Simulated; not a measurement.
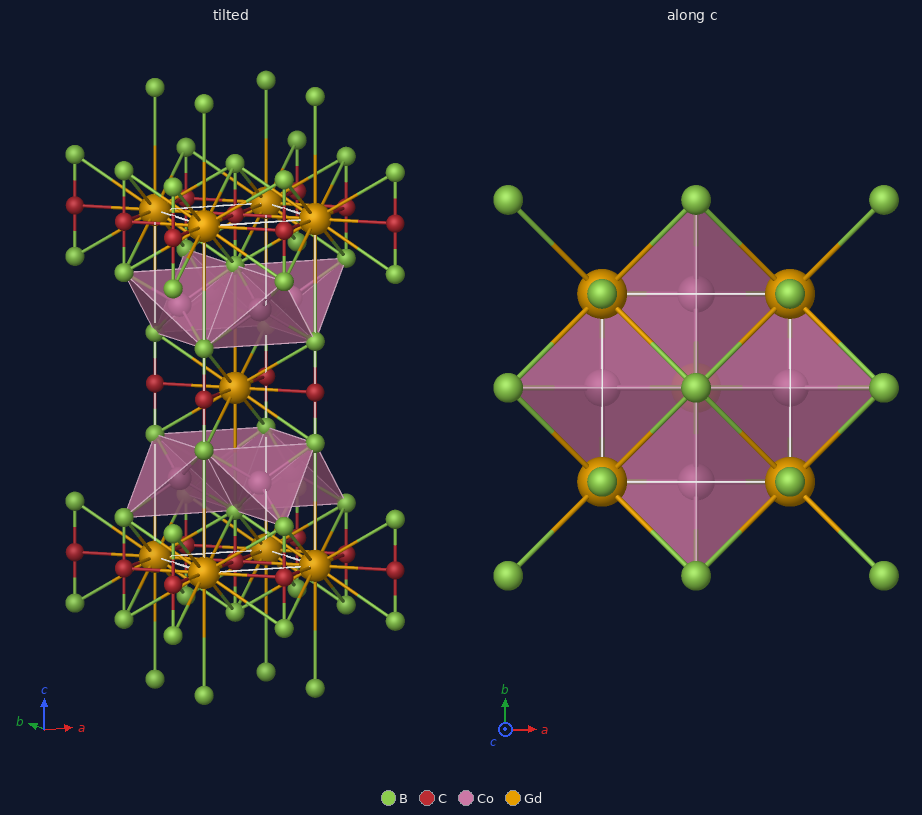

A polyhedral rendering, viewed slightly off an axis and along the c axis. One conventional unit cell is outlined, and atoms on its boundary appear in each equivalent place. Some atoms of the next cells are drawn as well. Cell: a = 3.563 Å, b = 3.563 Å, c = 10.280 Å, α = 90.00°, β = 90.00°, γ = 90.00°.

What can be read from this drawing?

- The solid is GdCo2B2C.
- The space group is I4/mmm (No. 139); the lattice is body-centred tetragonal.
- The cell has 12 atoms, namely 2 Gd, 4 Co, 4 B, 2 C.

The model was built from a structure listed in the Materials Project. Earlier steps of the study, as a rule a relaxation of our own, may have changed the cell and positions, so they can lie some per cent off the listed ones. A calculation with the program used it as input.

Timing: the PBE single point behind this (18 atoms in its input) needed 36 s on 8 threads of Arm Neoverse V1, with a peak memory of 1.9 GiB. The host was shared, and the program was a development build.
